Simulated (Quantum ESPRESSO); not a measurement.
## I: fields calculation

The run: fields calculation of I (1 atom in the cell). Method and program: Kohn-Sham DFT of a periodic cell, BP86, GBRV 1.5 LDA, no spin polarisation (Quantum ESPRESSO 7.5).

The structure derives from a Materials Project entry.

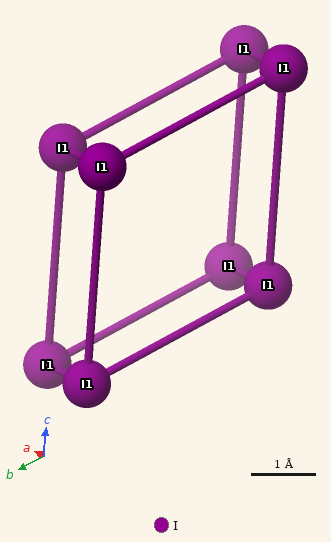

*The structure (ball-and-stick view of the cell of the calculation, set on other vectors, seen at an oblique angle; atoms are numbered from 1 in the order of the input). An atom can appear more than once, as a periodic image.*

Input file:
```
&CONTROL
  calculation = 'scf'
  prefix = 'pwscf'
  outdir = './tmp'
  pseudo_dir = './pseudo'
  tprnfor = .true.
  tstress = .true.
  disk_io = 'low'
/
&SYSTEM
  ibrav = 0
  nat = 1
  ntyp = 1
  ecutwfc = 45
  ecutrho = 360
  nbnd = 9
  input_dft = 'bp'
  occupations = 'smearing'
  smearing = 'mv'
  degauss = 0.00734986
/
&ELECTRONS
  conv_thr = 2d-10
  electron_maxstep = 120
  mixing_beta = 0.5
/
ATOMIC_SPECIES
I    126.9045 i_lda_v1.uspp.F.UPF
CELL_PARAMETERS angstrom
  -2.2399120100    2.0406045100    2.2754012200
   1.8440154800   -2.1717393000    2.0106394700
   2.2168823400    2.1487096300   -2.4065360000
ATOMIC_POSITIONS crystal
I      0.0000000000    0.0000000000    0.0000000000
K_POINTS automatic
9 10 9 0 0 0
```

File pp_density.in:
```
&INPUTPP
  prefix = 'pwscf'
  outdir = './tmp'
  filplot = 'density.dat'
  plot_num = 0
/
&PLOT
  nfile = 1
  filepp(1) = 'density.dat'
  iflag = 3
  output_format = 6
  fileout = 'density.cube'
/
```

File pp_potential.in:
```
&INPUTPP
  prefix = 'pwscf'
  outdir = './tmp'
  filplot = 'potential.dat'
  plot_num = 11
/
&PLOT
  nfile = 1
  filepp(1) = 'potential.dat'
  iflag = 3
  output_format = 6
  fileout = 'potential.cube'
/
```

File pp_potential_ks.in:
```
&INPUTPP
  prefix = 'pwscf'
  outdir = './tmp'
  filplot = 'potential_ks.dat'
  plot_num = 1
/
&PLOT
  nfile = 1
  filepp(1) = 'potential_ks.dat'
  iflag = 3
  output_format = 6
  fileout = 'potential_ks.cube'
/
```

Run on 1 thread of AMD EPYC (Zen 4), 16 GiB of memory available, shared host.

Run as:
```bash
OMP_NUM_THREADS=1 pw.x -in pw.in > pw.out
OMP_NUM_THREADS=1 pp.x -in pp_density.in > pp_density.out
OMP_NUM_THREADS=1 pp.x -in pp_potential.in > pp_potential.out
OMP_NUM_THREADS=1 pp.x -in pp_potential_ks.in > pp_potential_ks.out
```

The program's output:
```
This program is part of the open-source Quantum ESPRESSO suite
     for quantum simulation of materials; please cite
         "P. Giannozzi et al., J. Phys.:Condens. Matter 21 395502 (2009);
         "P. Giannozzi et al., J. Phys.:Condens. Matter 29 465901 (2017);
         "P. Giannozzi et al., J. Chem. Phys. 152 154105 (2020);
          URL
     in publications or presentations arising from this work. More details at

     IMPORTANT: XC functional enforced from input :
     Exchange-correlation= BP
                           (   1   1   1   1   0   0   0)
     Any further DFT definition will be discarded
     Please, verify this is what you really want

     Message from routine setup:
     using ibrav=0 with symmetry is DISCOURAGED, use correct ibrav instead

     G-vector sticks info
     --------------------
     sticks:   dense  smooth     PW     G-vecs:    dense   smooth      PW
     Sum        1283     643    235                28097     9927    2111

     Using Slab Decomposition

     bravais-lattice index     =            0
     lattice parameter (alat)  =       7.1607  a.u.
     unit-cell volume          =     243.5630 (a.u.)^3
     number of atoms/cell      =            1
     number of atomic types    =            1
     number of electrons       =         7.00
     number of Kohn-Sham states=            9
     kinetic-energy cutoff     =      45.0000  Ry
     charge density cutoff     =     360.0000  Ry
     scf convergence threshold =      2.0E-10
     mixing beta               =       0.5000
     number of iterations used =            8  plain     mixing
     Exchange-correlation= BP
                           (   1   1   1   1   0   0   0)

     celldm(1)=   7.160721  celldm(2)=   0.000000  celldm(3)=   0.000000
     celldm(4)=   0.000000  celldm(5)=   0.000000  celldm(6)=   0.000000

     crystal axes: (cart. coord. in units of alat)
               a(1) = (  -0.591116   0.538519   0.600482 )
               a(2) = (   0.486639  -0.573126   0.530611 )
               a(3) = (   0.585039   0.567048  -0.635089 )

     reciprocal axes: (cart. coord. in units 2 pi/alat)
               b(1) = (  0.095129  0.933880  0.921460 )
               b(2) = (  1.028887  0.036340  0.980249 )
               b(3) = (  0.949571  0.913354  0.115656 )

     PseudoPot. # 1 for I  read from file:
     i_lda_v1.uspp.F.UPF
     Pseudo is Ultrasoft + core correction, Zval =  7.0
     Generated by new atomic code, or converted to UPF format
     Using radial grid of  893 points,  6 beta functions with:
                l(1) =   0
                l(2) =   0
                l(3) =   1
                l(4) =   1
                l(5) =   2
                l(6) =   2
     Q(r) pseudized with  8 coefficients,  rinner =    1.500   1.500   1.500
                                                       1.500   1.500

     atomic species   valence    mass     pseudopotential
     I                 7.00   126.90450     I ( 1.00)

      2 Sym. Ops., with inversion, found

   Cartesian axes

     site n.     atom                  positions (alat units)
         1        I      tau(   1) = (   0.0000000   0.0000000   0.0000000  )

     number of k points=   406  Marzari-Vanderbilt smearing, width (Ry)=  0.0073

     Number of k-points >= 100: set verbosity='high' to print them.

     Dense  grid:    28097 G-vectors     FFT dimensions: (  45,  40,  45)

     Smooth grid:     9927 G-vectors     FFT dimensions: (  32,  30,  32)

     Initial potential from superposition of free atoms

     starting charge       6.9999, renormalised to       7.0000
     Starting wfcs are    4 randomized atomic wfcs +    5 random wfcs

     Self-consistent Calculation

     iteration #  1     ecut=    45.00 Ry     beta= 0.50
     Davidson diagonalization with overlap
     ethr =  1.00E-02,  avg # of iterations =  6.8

     Threshold (ethr) on eigenvalues was too large:
     Diagonalizing with lowered threshold

     Davidson diagonalization with overlap
     ethr =  8.03E-05,  avg # of iterations =  3.9

     total energy              =     -65.47528840 Ry
     estimated scf accuracy    <       0.00558611 Ry

     iteration #  2     ecut=    45.00 Ry     beta= 0.50
     Davidson diagonalization with overlap
     ethr =  7.98E-05,  avg # of iterations =  1.0

     total energy              =     -65.47583905 Ry
     estimated scf accuracy    <       0.00025959 Ry

     iteration #  3     ecut=    45.00 Ry     beta= 0.50
     Davidson diagonalization with overlap
     ethr =  3.71E-06,  avg # of iterations =  4.5

     total energy              =     -65.47592221 Ry
     estimated scf accuracy    <       0.00001644 Ry

     iteration #  4     ecut=    45.00 Ry     beta= 0.50
     Davidson diagonalization with overlap
     ethr =  2.35E-07,  avg # of iterations =  2.2

     total energy              =     -65.47592716 Ry
     estimated scf accuracy    <       0.00000054 Ry

     iteration #  5     ecut=    45.00 Ry     beta= 0.50
     Davidson diagonalization with overlap
     ethr =  7.68E-09,  avg # of iterations =  2.9

     total energy              =     -65.47592742 Ry
     estimated scf accuracy    <       0.00000002 Ry

     iteration #  6     ecut=    45.00 Ry     beta= 0.50
     Davidson diagonalization with overlap
     ethr =  2.76E-10,  avg # of iterations =  2.9

     total energy              =     -65.47592744 Ry
     estimated scf accuracy    <          3.8E-10 Ry

     iteration #  7     ecut=    45.00 Ry     beta= 0.50
     Davidson diagonalization with overlap
     ethr =  5.46E-12,  avg # of iterations =  3.8

     End of self-consistent calculation

     Number of k-points >= 100: set verbosity='high' to print the bands.

     the Fermi energy is     4.5169 ev

!    total energy              =     -65.47592744 Ry
     estimated scf accuracy    <          4.0E-11 Ry
     smearing contrib. (-TS)   =      -0.00002343 Ry
     internal energy E=F+TS    =     -65.47590401 Ry

     The total energy is F=E-TS. E is the sum of the following terms:
     one-electron contribution =       3.59731198 Ry
     hartree contribution      =       1.67971574 Ry
     xc contribution           =     -48.18576422 Ry
     ewald contribution        =     -22.56716751 Ry

     convergence has been achieved in   7 iterations

     Forces acting on atoms (cartesian axes, Ry/au):

     atom    1 type  1   force =     0.00000000    0.00000000    0.00000000

     Total force =     0.000000     Total SCF correction =     0.000000

     Computing stress (Cartesian axis) and pressure

          total   stress  (Ry/bohr**3)                   (kbar)     P=        3.10
   0.00007513  -0.00002293  -0.00026326           11.05       -3.37      -38.73
  -0.00002293  -0.00000812   0.00000805           -3.37       -1.19        1.18
  -0.00026326   0.00000805  -0.00000376          -38.73        1.18       -0.55

=------------------------------------------------------------------------------=
   JOB DONE.
=------------------------------------------------------------------------------=
```

File pp_density.out:
```
This program is part of the open-source Quantum ESPRESSO suite
     for quantum simulation of materials; please cite
         "P. Giannozzi et al., J. Phys.:Condens. Matter 21 395502 (2009);
         "P. Giannozzi et al., J. Phys.:Condens. Matter 29 465901 (2017);
         "P. Giannozzi et al., J. Chem. Phys. 152 154105 (2020);
          URL
     in publications or presentations arising from this work. More details at

     ./tmp/pwscf.save/

     IMPORTANT: XC functional enforced from input :
     Exchange-correlation= BP
                           (   1   1   1   1   0   0   0)
     Any further DFT definition will be discarded
     Please, verify this is what you really want

     G-vector sticks info
     --------------------
     sticks:   dense  smooth     PW     G-vecs:    dense   smooth      PW
     Sum        1283     643    235                28097     9927    2111

     Using Slab Decomposition

     Calling punch_plot, plot_num =   0
     Writing data to file  density.dat
     Reading data from file  density.dat

     Writing data to be plotted to file density.cube
     Plot Type: 3D                     Output format: Gaussian cube

=------------------------------------------------------------------------------=
   JOB DONE.
=------------------------------------------------------------------------------=
```

File pp_potential.out:
```
This program is part of the open-source Quantum ESPRESSO suite
     for quantum simulation of materials; please cite
         "P. Giannozzi et al., J. Phys.:Condens. Matter 21 395502 (2009);
         "P. Giannozzi et al., J. Phys.:Condens. Matter 29 465901 (2017);
         "P. Giannozzi et al., J. Chem. Phys. 152 154105 (2020);
          URL
     in publications or presentations arising from this work. More details at

     ./tmp/pwscf.save/

     IMPORTANT: XC functional enforced from input :
     Exchange-correlation= BP
                           (   1   1   1   1   0   0   0)
     Any further DFT definition will be discarded
     Please, verify this is what you really want

     G-vector sticks info
     --------------------
     sticks:   dense  smooth     PW     G-vecs:    dense   smooth      PW
     Sum        1283     643    235                28097     9927    2111

     Using Slab Decomposition

     Calling punch_plot, plot_num =  11
     Writing data to file  potential.dat
     Reading data from file  potential.dat

     Writing data to be plotted to file potential.cube
     Plot Type: 3D                     Output format: Gaussian cube

=------------------------------------------------------------------------------=
   JOB DONE.
=------------------------------------------------------------------------------=
```

File pp_potential_ks.out:
```
This program is part of the open-source Quantum ESPRESSO suite
     for quantum simulation of materials; please cite
         "P. Giannozzi et al., J. Phys.:Condens. Matter 21 395502 (2009);
         "P. Giannozzi et al., J. Phys.:Condens. Matter 29 465901 (2017);
         "P. Giannozzi et al., J. Chem. Phys. 152 154105 (2020);
          URL
     in publications or presentations arising from this work. More details at

     ./tmp/pwscf.save/

     IMPORTANT: XC functional enforced from input :
     Exchange-correlation= BP
                           (   1   1   1   1   0   0   0)
     Any further DFT definition will be discarded
     Please, verify this is what you really want

     G-vector sticks info
     --------------------
     sticks:   dense  smooth     PW     G-vecs:    dense   smooth      PW
     Sum        1283     643    235                28097     9927    2111

     Using Slab Decomposition

     Calling punch_plot, plot_num =   1
     Writing data to file  potential_ks.dat
     Reading data from file  potential_ks.dat

     Writing data to be plotted to file potential_ks.cube
     Plot Type: 3D                     Output format: Gaussian cube

=------------------------------------------------------------------------------=
   JOB DONE.
=------------------------------------------------------------------------------=
```

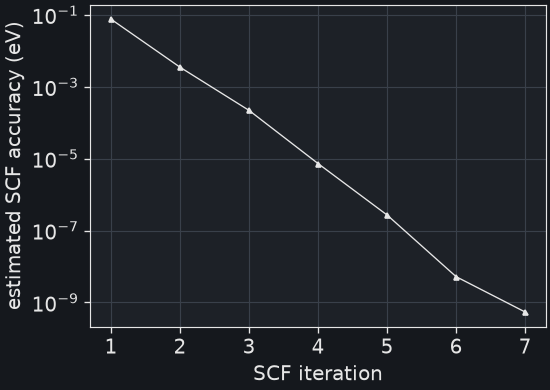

*Convergence of the self-consistent field: estimated SCF accuracy against the iteration.*

The field takes 7 iterations in all.

Summary:

| quantity | value |
| --- | --- |
| outcome | converged |
| space group (tolerance 0.01 Å) | P-1 (2) |
| electrons treated | 7 |
| free energy | −890.8454 eV |
| Fermi energy | 4.517 eV |
| gap on the k-point mesh | none (metallic) |
| pressure | 0.31 GPa |
| largest force (length of the vector) | under 0.001 eV/Å |
| wall time | 35 s |
| peak memory | 0.2 GiB |

Remarks:

Further notes kept with the run: potentials made for another functional. Points of doubt noted for this run: potentials made for another functional. The cell holds an odd number of electrons but the run has no spin polarisation.
